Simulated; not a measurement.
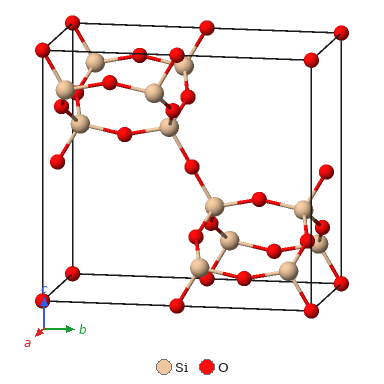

System: SiO₂, space group Imma (No. 74). The picture shows the conventional cell.

Structure:
```cif
data_structure
_symmetry_space_group_name_H-M 'P 1'
_symmetry_Int_Tables_number 1
_cell_length_a 7.0301
_cell_length_b 7.0301
_cell_length_c 7.0301
_cell_angle_alpha 136.176
_cell_angle_beta 94.423
_cell_angle_gamma 101.619
_cell_volume 222.62
loop_
_atom_site_label
_atom_site_type_symbol
_atom_site_fract_x
_atom_site_fract_y
_atom_site_fract_z
_atom_site_occupancy
Si1 Si 0.92940 0.84480 0.08460 1
Si2 Si 0.73980 0.15520 0.58460 1
Si3 Si 0.07060 0.15520 0.91540 1
Si4 Si 0.26020 0.84480 0.41540 1
O1 O 0.13070 0.88070 0.25000 1
O2 O 0.86930 0.11930 0.75000 1
O3 O 0.79280 0.50000 0.79280 1
O4 O 0.20720 0.00000 0.70720 1
O5 O 0.20720 0.50000 0.20720 1
O6 O 0.79280 0.00000 0.29280 1
O7 O 0.00000 0.00000 0.00000 1
O8 O 0.50000 0.00000 0.50000 1
```

Method: volume, enthalpy and cell of a crystal along a series of hydrostatic pressures at zero temperature, keeping its symmetry; changes are against the given cell; the k mesh follows the cell and the gap; plane waves with PAW datasets, Γ-centred k mesh. Level: r2SCAN, no spin polarisation.

- wave cutoff: 500 eV
- occupations: Gaussian
- k mesh at zero pressure: 6×6×6
- smearing width at zero pressure: 0.02 eV

What does the calculation give for the volume change against applied pressure? The applied pressure takes the values −1, 0, 1, 4, 12, 25 GPa.

The volume change falls from 2.01 % at applied pressure −1 GPa to −36.53 % at 25 GPa.

```json
{"applied pressure (GPa)": "-1", "volume change (%)": "2.01"}
{"applied pressure (GPa)": "0", "volume change (%)": "0.00"}
{"applied pressure (GPa)": "1", "volume change (%)": "-11.82"}
{"applied pressure (GPa)": "4", "volume change (%)": "-22.66"}
{"applied pressure (GPa)": "12", "volume change (%)": "-29.59"}
{"applied pressure (GPa)": "25", "volume change (%)": "-36.53"}
```

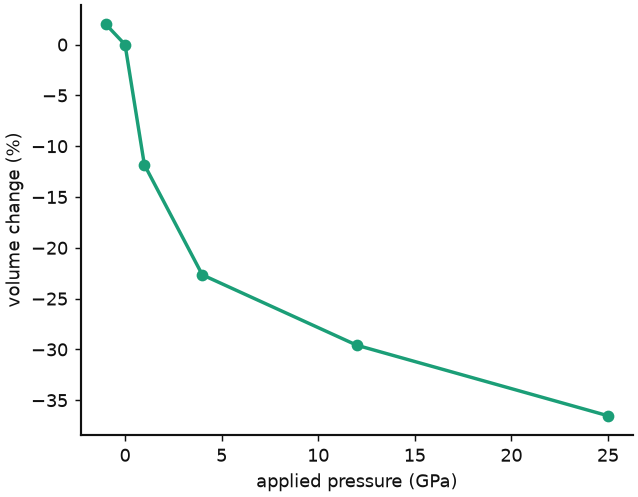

Cost: 6 timed runs behind this (inputs of 12 atoms) took 44 s to 7.3 min of wall time each (median 3.4 min), on 2 threads of AMD EPYC 9R45 (Zen 5) or Arm Neoverse V1. Of these: r2SCAN cell relaxation, 44 s. Launch command: `dft run input.yaml --threads 2 --pin off --max-ram 5120MiB --backend cpu --events-out ev --progress --plain --runs-dir out`. The hosts were shared, and the program was a development build.
